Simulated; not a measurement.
# LiH (Fm-3m): reference runs

How does LiH come out in PBE? The cell is run as given and disturbed.

Program: an electronic-structure code. These are calculated values, not measurements. Logs are shortened: lines on timing, memory, paths and dates and some standing lists are left out, and cuts for length are marked.

## Step 1: The crystal as given

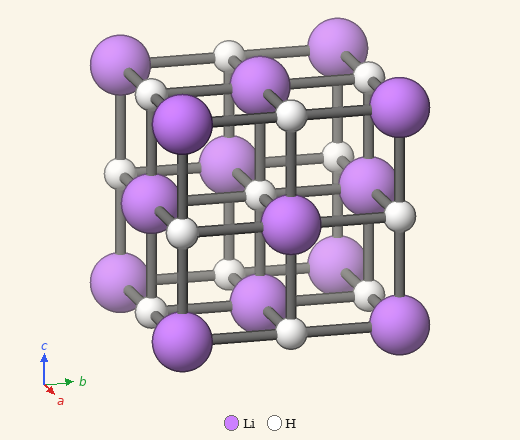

The structure, seen slightly off an axis (lithium purple, hydrogen white).

## Step 2: Single point, PBE

File input.yaml:

```yaml
crystal:
  lattice:
    - [0.0, 2.03675, 2.03675]
    - [2.03675, 0.0, 2.03675]
    - [2.03675, 2.03675, 0.0]
  atoms:
    - { symbol: Li, position: [0.0, 0.0, 0.0] }
    - { symbol: H, position: [0.5, 0.5, 0.5] }
hamiltonian:
  xc: pbe
  pseudopotentials: { kind: paw }
kpoints:
  mp_grid: { grid: [11, 11, 11] }
scf:
  occupations: { method: fermi_dirac, width: 0.05 }
output:
  forces: true
  stress: true
  eigenvalues: true
```

Potentials or basis: built-in PAW.

Run with:

```bash
$ dft run input.yaml --threads 1 --pin off --max-ram 2560MiB --backend cpu --events-out ev --progress --plain --runs-dir out
```

What it wrote:

```text
Warning: RAYON_NUM_THREADS=1 ignored (pool sized by the plan → 1); use --threads N
Engine: dft, aarch64-unknown-linux-gnu
Pseudopotentials: kind: paw
Pseudopotential: Li, paw, valence charge 3, recommended cutoff 420 eV (normal), Li.paw
Pseudopotential: H, paw, valence charge 1, recommended cutoff 420 eV (normal), H.paw
Functional definition: PBE
  parameter kappa = 0.804
  parameter beta = 0.06672455060314922
  exchange = pbe_x(kappa = kappa, mu = beta*pi^2/3)
  correlation = pbe_c(beta = beta)
Crystal: 2 atoms, lattice volume = 16.898 Å³
Basis set: ecut = 420 eV, 331 PW (Γ), exchange–correlation on 40×40×40 points (8 copies of the dense FFT grid, shifted against one another)
Bands: 6, of which v1, the nominal top of the filled ones, is band 2 counted from 1 (1 counted from 0)
Symmetry: 48 space group operations
Space group: Fm-3m (ITA 225), of the structure as read, at distance tolerance 2.6e-5 Å
k-points: 56 of 1331
Non-local potential: Li, projectors of the file, l = 0: 3, l = 1: 2, l = 2: 1
Non-local potential: H, projectors of the file, l = 0: 2, l = 1: 1
PAW form: soft (Blöchl's): semilocal exchange-correlation on the pseudo side does not see the compensation charge
PAW one-centre angular grid: Li, 110 points (default); XC on 64 Gauss nodes
PAW one-centre angular grid: H, 110 points (default); XC on 64 Gauss nodes
Initial density: superposition of atomic densities (neutral atoms: chi_scale 0, normalization atom), corrected by the library's trained network
Initial wavefunctions: pseudopotential atomic-orbital guess
Functional: x = pbe(κ = 0.804, μ = 0.2195149727645171), c = pbe(β = 0.06672455060314922)
SCF iter   1: F=—  HF=-221.387364 eV  |F-HF|=—  |Δ(HF+E_count)|=         —  Δρ=9.20e-4  dr2=7.09e-5  ethr=1.77e-3  ⟨swp⟩=4.8  Hψ=2680  notcnv=0
preconditioner: auto → none  [insulator: Δε(μ)=3.192 eV  Ē_g=13.715 eV  σ=0.050 eV  W_gap=1.00  n_scr=0 (ndim 8)  ℏωp=12.8 eV  f_vac=0.000  D(μ)=0.00/eV (n_scr^D=0)  ε∞_Penn≈1.9]
SCF iter   2: F=—  HF=-221.387391 eV  |F-HF|=—  |Δ(HF+E_count)|=   2.71e-5  Δρ=3.90e-4  dr2=1.11e-5  ethr=1.77e-6  ⟨swp⟩=1.8  Hψ=826  notcnv=0
SCF iter   3: F=—  HF=-221.387408 eV  |F-HF|=—  |Δ(HF+E_count)|=   1.67e-5  Δρ=5.74e-5  dr2=3.75e-7  ethr=2.79e-7  ⟨swp⟩=2.0  Hψ=392  notcnv=0
iter 4 did not close the SCF: its close was put off for the readings that it lacked (scf_convergence_deferred on its scf_iter line)
SCF iter   4: F=-221.387409 eV  HF=-221.387409 eV  |F-HF|=1.67e-9  |Δ(HF+E_count)|=   8.01e-7  Δρ=7.05e-6  dr2=5.34e-9  ethr=9.36e-9  ⟨swp⟩=2.0  Hψ=392  notcnv=0
iter 5 did not close the SCF: its close was put off for the readings that it lacked (scf_convergence_deferred on its scf_iter line)
SCF iter   5: F=-221.387409 eV  HF=-221.387409 eV  |F-HF|=2.67e-11  |Δ(HF+E_count)|=  2.47e-10  Δρ=5.99e-7  dr2=4.80e-11  ethr=1.33e-10  ⟨swp⟩=2.0  Hψ=413  notcnv=0
SCF iter   6: F=-221.387409 eV  HF=-221.387409 eV  |F-HF|=1.71e-13  |Δ(HF+E_count)|=  3.56e-11  Δρ=8.45e-8  dr2=1.11e-12  ethr=1.20e-12  ⟨swp⟩=1.0  Hψ=898  notcnv=0
SCF 1 converged in 6 iterations: F = -221.387409 eV  dr2 = 1.11e-12
SCF converged after 6 iterations
Free energy (F): -221.387409 eV
Harris-Foulkes:  -221.387409 eV  (|F-HF|=1.71e-13)
Internal energy: -221.387409 eV  (E = F + TS)
E sigma→0 (E₀):  -221.387409 eV
Fermi energy:    2.051373 eV
--- Per-component energies (eV) ---
  E_band       = -91.087078
  E_kinetic    = 35.604186
  E_local      = -126.380075  (includes V_loc(G=0)·N_el)
  E_nonlocal   = -31.778962
  E_hartree    = 35.368337
  E_xc         = -20.073221
  E_vxc        = -25.907067  (∫ρ·V_xc dr)
  E_paw        = -21.533727  (= ΣΔE_a)
  E_vpaw       = -13.360803  (= ΣTr[D̂ρ^β])
  E_aug_tail   = -0.001031  (compensation charges beyond the density's cutoff)
  E_ewald      = -92.592916
  E_smearing   = -0.000000  (= −TS)
  E_closure    = 0.000000  (closes the sum)
  Σ components = -221.387409   (vs F -221.387409, Δ=0.00e0)
--- Forces (eV/Å), atoms counted from 1 ---
  atom   1  Li    -0.00000000     0.00000000     0.00000000
  atom   2  H      0.00000000    -0.00000000    -0.00000000
  max |Σ_I F_I| component: 9.96e-31 eV/Å
--- Stress (GPa, compression-positive) ---
       -1.653100      -0.000000       0.000000
       -0.000000      -1.653100       0.000000
       -0.000000      -0.000000      -1.653100
  P = ⅓ Tr σ = -1.6531 GPa (-16.531 kbar)
--- Band table (eV; the first three rows and the last of 56) ---
  k-point 0: bands = ["-43.8333", "-4.7739", "15.9628", "17.8813", "17.8813", "17.8813"]
  k-point 1: bands = ["-43.8303", "-4.6299", "14.8447", "17.0015", "17.5665", "17.5665"]
  k-point 2: bands = ["-43.8221", "-4.2060", "12.1152", "15.8341", "17.0112", "17.0112"]
  k-point 55: bands = ["-43.7833", "0.1477", "5.4085", "6.2935", "11.9751", "17.4163"]
```

Wall time 0.62 s (1 thread of Arm Neoverse V1, shared host); peak memory 0.24 GiB.

Results:

```
Free energy            : -221.3874 eV
Pressure               : -1.7 GPa
Band gap on the k mesh : 3.21 eV, direct
```

Levels at points of the mesh, in eV from the valence-band top:
| k point | band 1 | band 2 | band 3 | band 4 | band 5 |
| --- | --- | --- | --- | --- | --- |
| (0.00, 0.00, 0.00) | -44.28 | -5.22 | 15.52 | 17.44 | 17.44 |

Caveat: odd divisions of the mesh miss points on the zone boundary, where band edges often lie, so the gap on the mesh can be too wide. A k mesh can miss the band edges.

## Step 3: Single point, PBE (atoms moved at random, drawn with an rms of 0.05 Å)

Edit input.yaml of step 2 so:

```diff
@@ -6,4 +6,4 @@
   atoms:
-    - { symbol: Li, position: [0.0, 0.0, 0.0] }
-    - { symbol: H, position: [0.5, 0.5, 0.5] }
+    - { symbol: Li, position: [0.012229, -0.003892, 0.000388] }
+    - { symbol: H, position: [0.496686, 0.498115, 0.504653] }
 hamiltonian:
```

Potentials or basis: built-in PAW.

Run with:

```bash
$ dft run input.yaml --threads 1 --pin off --max-ram 2560MiB --backend cpu --events-out ev --progress --plain --runs-dir out
```

What it wrote:

```text
Warning: RAYON_NUM_THREADS=1 ignored (pool sized by the plan → 1); use --threads N
Engine: dft, aarch64-unknown-linux-gnu
Pseudopotentials: kind: paw
Pseudopotential: Li, paw, valence charge 3, recommended cutoff 420 eV (normal), Li.paw
Pseudopotential: H, paw, valence charge 1, recommended cutoff 420 eV (normal), H.paw
Functional definition: PBE
  parameter kappa = 0.804
  parameter beta = 0.06672455060314922
  exchange = pbe_x(kappa = kappa, mu = beta*pi^2/3)
  correlation = pbe_c(beta = beta)
Crystal: 2 atoms, lattice volume = 16.898 Å³
Basis set: ecut = 420 eV, 331 PW (Γ), exchange–correlation on 40×40×40 points (8 copies of the dense FFT grid, shifted against one another)
Bands: 6, of which v1, the nominal top of the filled ones, is band 2 counted from 1 (1 counted from 0)
Symmetry: 1 space group operations
Space group: P1 (ITA 1), of the structure as read, at distance tolerance 2.6e-5 Å
k-points: 666 of 1331 (time reversal used)
Non-local potential: Li, projectors of the file, l = 0: 3, l = 1: 2, l = 2: 1
Non-local potential: H, projectors of the file, l = 0: 2, l = 1: 1
PAW form: soft (Blöchl's): semilocal exchange-correlation on the pseudo side does not see the compensation charge
PAW one-centre angular grid: Li, 110 points (default); XC on 64 Gauss nodes
PAW one-centre angular grid: H, 110 points (default); XC on 64 Gauss nodes
Initial density: superposition of atomic densities (neutral atoms: chi_scale 0, normalization atom), corrected by the library's trained network
Initial wavefunctions: pseudopotential atomic-orbital guess
Functional: x = pbe(κ = 0.804, μ = 0.2195149727645171), c = pbe(β = 0.06672455060314922)
SCF iter   1: F=—  HF=-221.386691 eV  |F-HF|=—  |Δ(HF+E_count)|=         —  Δρ=9.26e-4  dr2=7.36e-5  ethr=1.77e-3  ⟨swp⟩=4.9  Hψ=31956  notcnv=0
preconditioner: auto → none  [insulator: Δε(μ)=3.195 eV  Ē_g=13.716 eV  σ=0.050 eV  W_gap=1.00  n_scr=0 (ndim 8)  ℏωp=12.8 eV  f_vac=0.000  D(μ)=0.00/eV (n_scr^D=0)  ε∞_Penn≈1.9]
SCF iter   2: F=—  HF=-221.386719 eV  |F-HF|=—  |Δ(HF+E_count)|=   2.77e-5  Δρ=3.97e-4  dr2=1.22e-5  ethr=1.84e-6  ⟨swp⟩=1.8  Hψ=9868  notcnv=0
SCF iter   3: F=—  HF=-221.386735 eV  |F-HF|=—  |Δ(HF+E_count)|=   1.62e-5  Δρ=5.56e-5  dr2=3.85e-7  ethr=3.04e-7  ⟨swp⟩=2.0  Hψ=4662  notcnv=0
iter 4 did not close the SCF: its close was put off for the readings that it lacked (scf_convergence_deferred on its scf_iter line)
SCF iter   4: F=-221.386736 eV  HF=-221.386736 eV  |F-HF|=8.33e-9  |Δ(HF+E_count)|=   6.70e-7  Δρ=1.13e-5  dr2=1.57e-8  ethr=9.63e-9  ⟨swp⟩=2.0  Hψ=4662  notcnv=0
iter 5 did not close the SCF: its close was put off for the readings that it lacked (scf_convergence_deferred on its scf_iter line)
SCF iter   5: F=-221.386736 eV  HF=-221.386736 eV  |F-HF|=4.81e-11  |Δ(HF+E_count)|=   5.03e-9  Δρ=1.04e-6  dr2=8.66e-11  ethr=3.93e-10  ⟨swp⟩=1.5  Hψ=4305  notcnv=0
SCF iter   6: F=-221.386736 eV  HF=-221.386736 eV  |F-HF|=5.12e-13  |Δ(HF+E_count)|=  8.59e-11  Δρ=7.95e-8  dr2=8.82e-13  ethr=2.17e-12  ⟨swp⟩=1.0  Hψ=10776  notcnv=0
SCF 1 converged in 6 iterations: F = -221.386736 eV  dr2 = 8.82e-13
SCF converged after 6 iterations
Free energy (F): -221.386736 eV
Harris-Foulkes:  -221.386736 eV  (|F-HF|=5.12e-13)
Internal energy: -221.386736 eV  (E = F + TS)
E sigma→0 (E₀):  -221.386736 eV
Fermi energy:    2.051905 eV
--- Per-component energies (eV) ---
  E_band       = -91.086570
  E_kinetic    = 35.608048
  E_local      = -126.398343  (includes V_loc(G=0)·N_el)
  E_nonlocal   = -31.778236
  E_hartree    = 35.376136
  E_xc         = -20.074202
  E_vxc        = -25.908344  (∫ρ·V_xc dr)
  E_paw        = -21.533950  (= ΣΔE_a)
  E_vpaw       = -13.360930  (= ΣTr[D̂ρ^β])
  E_aug_tail   = -0.001037  (compensation charges beyond the density's cutoff)
  E_ewald      = -92.585152
  E_smearing   = -0.000000  (= −TS)
  E_closure    = -0.000000  (closes the sum)
  Σ components = -221.386736   (vs F -221.386736, Δ=0.00e0)
--- Forces (eV/Å), atoms counted from 1 ---
  atom   1  Li     0.01178790    -0.02129553    -0.02563509
  atom   2  H     -0.01178796     0.02129564     0.02563523
  max |Σ_I F_I| component: 1.36e-7 eV/Å
--- Stress (GPa, compression-positive) ---
       -1.657650       0.001783       0.002147
        0.001783      -1.629818      -0.003879
        0.002147      -0.003879      -1.612058
  P = ⅓ Tr σ = -1.6332 GPa (-16.332 kbar)
--- Band table (eV; the first three rows and the last of 666) ---
  k-point 0: bands = ["-43.8327", "-4.7736", "15.9311", "17.8798", "17.8824", "17.9215"]
  k-point 1: bands = ["-43.8297", "-4.6295", "14.8305", "16.9749", "17.5662", "17.6141"]
  k-point 2: bands = ["-43.8215", "-4.2058", "12.1113", "15.8173", "17.0102", "17.0369"]
  k-point 665: bands = ["-43.7931", "-1.8534", "5.3349", "12.4738", "15.6404", "15.8871"]
```

Wall time 6.2 s (1 thread of Arm Neoverse V1, shared host); peak memory 0.39 GiB.

What came out:

- Free energy: -221.3867 eV
- Pressure: -1.6 GPa
- Largest force: 0.035 eV/Å
- Band gap on the k mesh: 3.21 eV, direct

Forces on the atoms (eV/Å):
```
Li   0.012 -0.021 -0.026
H   -0.012  0.021  0.026
```

Caveat: odd divisions of the mesh miss points on the zone boundary, where band edges often lie, so the gap on the mesh can be too wide. A k mesh can miss the band edges.
